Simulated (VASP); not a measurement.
The compound is GaAgS2 (space group I-42d, No. 122), taken as an entry of the Crystallography Open Database, as set up for an electronic-structure calculation.

```
Ag Ga S
1.0
     5.75400    0.00000    0.00000
     0.00000    5.75400    0.00000
     0.00000    0.00000   10.29500
Ag Ga S
4 4 8
Cartesian
  0.0000 2.8770 2.5737
  0.0000 0.0000 0.0000
  2.8770 0.0000 7.7212
  2.8770 2.8770 5.1475
  2.8770 0.0000 2.5737
  2.8770 2.8770 0.0000
  0.0000 2.8770 7.7212
  0.0000 0.0000 5.1475
  1.4385 4.6262 3.8606
  4.0048 4.3155 1.2869
  4.3155 1.1278 3.8606
  1.7492 1.4385 1.2869
  4.3155 1.7492 9.0081
  1.1278 1.4385 6.4344
  1.4385 4.0048 9.0081
  4.6262 4.3155 6.4344
```

Describe how the polyhedra about Ga are linked (bonds: Ga–S below 2.5 Å).

Ga: GaS4 tetrahedron, sharing corners with four neighbours.

They form a three-dimensional framework of corner-sharing tetrahedra.

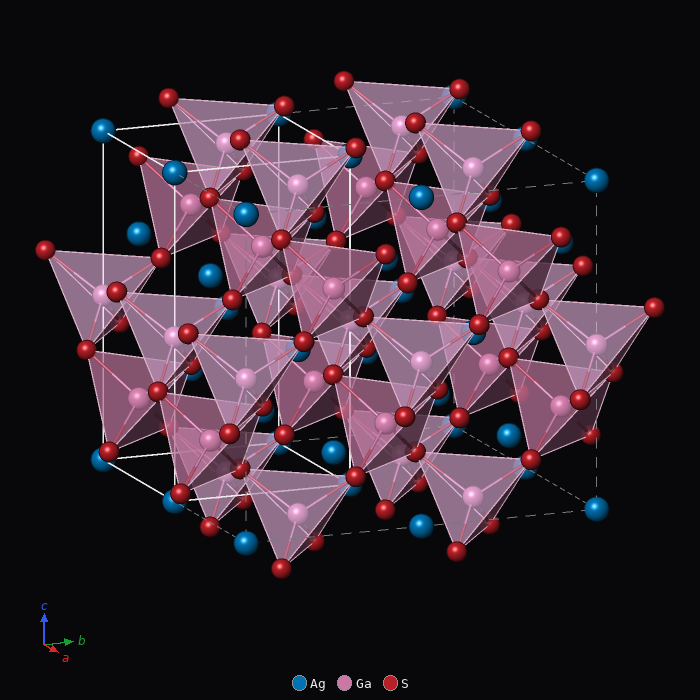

Polyhedra are drawn about Ga (bonds: Ga–S below 2.5 Å); other atoms are plain spheres.

Run time: the PBE single point behind this (8 atoms in its input) took 5 min of wall time on one MPI rank of Intel Xeon 6975P-C (Granite Rapids). Launch command: `mpirun -np 1 vasp_std > vasp.out`. The host was shared, so the time is rough.
